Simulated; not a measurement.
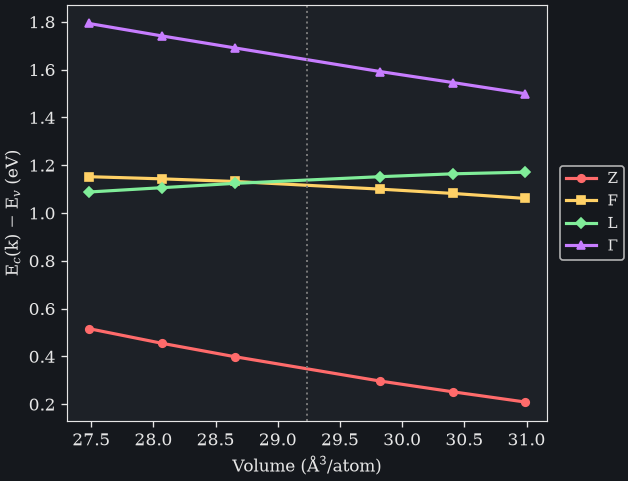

Lowest conduction level at each named k point, counted from the valence-band top at Z. In reduced coordinates of the cell that was run, Z is (0.5, 0.5, 0.5), F is (0.5, 0.5, 0) and L is (0.5, 0, 0). One run is left out (dotted line).

System: InSe, space group R3m (No. 160), 4 atoms in the primitive cell. The cell is scaled at fixed shape and fractional positions. At 29.24 Å³/atom, a = 4.000 Å, c = 25.320 Å (hexagonal axes). Level of theory: PBEsol, all-electron LAPW, no spin polarisation, no spin-orbit coupling, 8×8×8 k mesh.

```csv
volume,Z (eV),F (eV),L (eV),Γ (eV),pressure (GPa)
27.48 Å³/atom,0.52,1.15,1.09,1.79,3.8
28.07 Å³/atom,0.46,1.14,1.11,1.74,2.5
28.65 Å³/atom,0.40,1.13,1.12,1.69,1.3
29.82 Å³/atom,0.30,1.10,1.15,1.59,−0.8
30.41 Å³/atom,0.25,1.08,1.16,1.55,−1.6
30.99 Å³/atom,0.21,1.06,1.17,1.50,−2.4
```

Question: Estimate the values at 29.24 Å³/atom.

Answer: Fits through the other points against the logarithm of the volume give 0.35 eV at Z, 1.11 eV at F, 1.13 eV at L and 1.64 eV at Γ (straight lines). The run itself gives 0.35, 1.12, 1.14 and 1.64 eV, within 0.01 eV of the estimates.

Question: Which of these conduction levels is lowest, and does that change?

Answer: The lowest is the one at Z, over the whole range, so among these points the gap stays direct.

Spin-orbit coupling is left out, which matters for In and Se. LDA, GGA and most meta-GGA functionals understate gaps.

Cost: 7 timed runs behind this (PBEsol single point; inputs of 4 atoms) took 75 to 91 s of wall time each (median 79 s), on 2 threads of AMD EPYC 7R43 (Zen 3). Launch command: `dft run input.yaml --threads 2 --pin off --max-ram 8192MiB --backend cpu --events-out ev --progress --plain --runs-dir out`. The hosts were shared, and the program was a development build.
